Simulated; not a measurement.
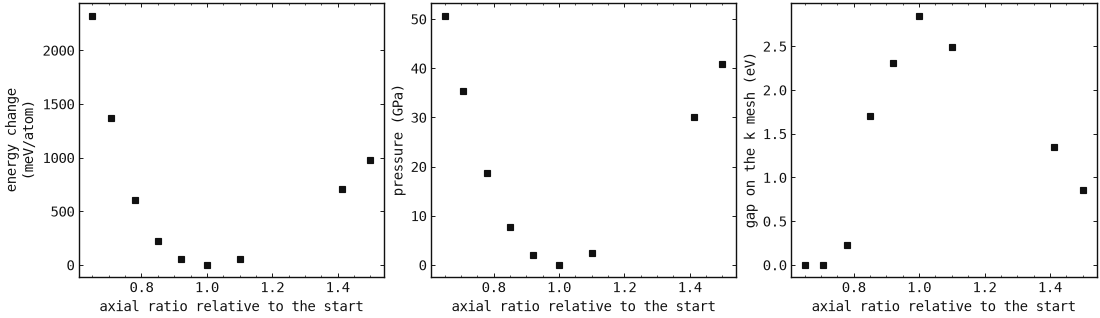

The picture above shows the energy change, pressure and gap on the k mesh against relative axial ratio for ZrPbO₃, space group Pm-3m (No. 221).

Starting cell:
```yaml
crystal:
  lattice:
    - [4.15955, 0.00000, 0.00000]
    - [0.00000, 4.15955, 0.00000]
    - [0.00000, 0.00000, 4.15955]
  atoms:
    - { symbol: Zr, position: [0.00000, 0.00000, 0.00000] }
    - { symbol: Pb, position: [0.50000, 0.50000, 0.50000] }
    - { symbol: O, position: [0.50000, 0.00000, 0.00000] }
    - { symbol: O, position: [0.00000, 0.00000, 0.50000] }
    - { symbol: O, position: [0.00000, 0.50000, 0.00000] }
```

Method: deformation of a crystal at fixed volume, lengths along the axis scaled against those across it, fractional coordinates fixed, by plane-wave density functional theory with PAW datasets, free energies less that of the undisturbed cell, pressure positive in compression; scalar-relativistic. Level: r2SCAN, no spin polarisation.

wave cutoff 500 eV; k mesh 6×6×6; occupations Gaussian; smearing width 0.05 eV; k shift (0, 0, 0) (mesh steps); start relaxed; path tetragonal; axis direction (0, 0, 1) (Cartesian unit vector).

The points at relative axial ratio 0.960, 1.050, 1.200 and 1.300 are left out of the plot. What values does the calculation give there?

```json
{"axial ratio relative to the start": "0.960", "energy change (meV/atom)": "12", "pressure (GPa)": "0.5", "gap on the k mesh (eV)": "2.604"}
{"axial ratio relative to the start": "1.050", "energy change (meV/atom)": "16", "pressure (GPa)": "0.6", "gap on the k mesh (eV)": "2.675"}
{"axial ratio relative to the start": "1.200", "energy change (meV/atom)": "200", "pressure (GPa)": "8.6", "gap on the k mesh (eV)": "2.090"}
{"axial ratio relative to the start": "1.300", "energy change (meV/atom)": "406", "pressure (GPa)": "17.5", "gap on the k mesh (eV)": "1.718"}
```

Note: atoms far too close at some points of the scan; gap closes along the scan on a mesh chosen for the insulator.

Timing: 13 of the runs behind this (r2SCAN single point; inputs of 5 atoms) took 2.2 to 3.7 s of wall time each (median 3.3 s), on one thread of AMD EPYC 9R45 (Zen 5). Launch command: `dft run input.yaml --threads 1 --pin off --max-ram 2560MiB --backend cpu --events-out ev --progress --plain --runs-dir out`. The hosts were shared, so the times are rough. The program was a development build.
